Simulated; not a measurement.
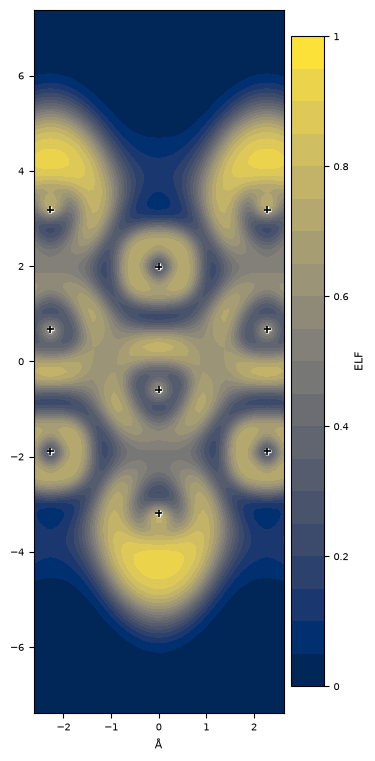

The ELF on a plane through atoms (crosses mark nuclei in the plane).

Level of theory: DFT PBE, scalar-relativistic, plane waves, PAW.

Candidates:
A. AlAs, a = 5.87 Å, b = 5.87 Å, c = 5.87 Å, α = 90.00°, β = 90.00°, γ = 90.00°. Space group F-43m; changed on purpose from its base cell (mode 4 frozen in at +0.000 Å, equal normal strain along x, y and z +0.0250); computed pressure about −4 GPa in this cell; PAW files of the earlier set (soft_1).
B. Si₂Mo (slab), a = 3.22 Å, b = 3.22 Å, c = 21.88 Å, α = 90.00°, β = 90.00°, γ = 90.00°. Not relaxed (largest force component 0.6 eV/Å); computed without spin polarisation; PAW files of the earlier set (soft_1).

**Which system is this?**

Candidate B: Si₂Mo on the (110) plane of the calculation cell, a cut from vacuum to vacuum, which holds Si and Mo. Si–Si (2.52 Å): the ELF peaks at about 0.60 in the valence shell of Si, 1.0 Å from its nucleus, and is about 0.55 at the midpoint. Si–Mo (2.56 Å): the ELF peaks at about 0.75 in the valence shell of Si, 0.9 Å from its nucleus, and is about 0.40 at the midpoint.

Run times: of two timed runs behind this (PBE single point; inputs of 2 to 6 atoms), the shorter took 5.1 s of wall time and the longer 8.1 s, on one thread of Arm Neoverse N1 or Intel Xeon 6975P-C (Granite Rapids). The hosts were shared with other jobs. The program was a development build.
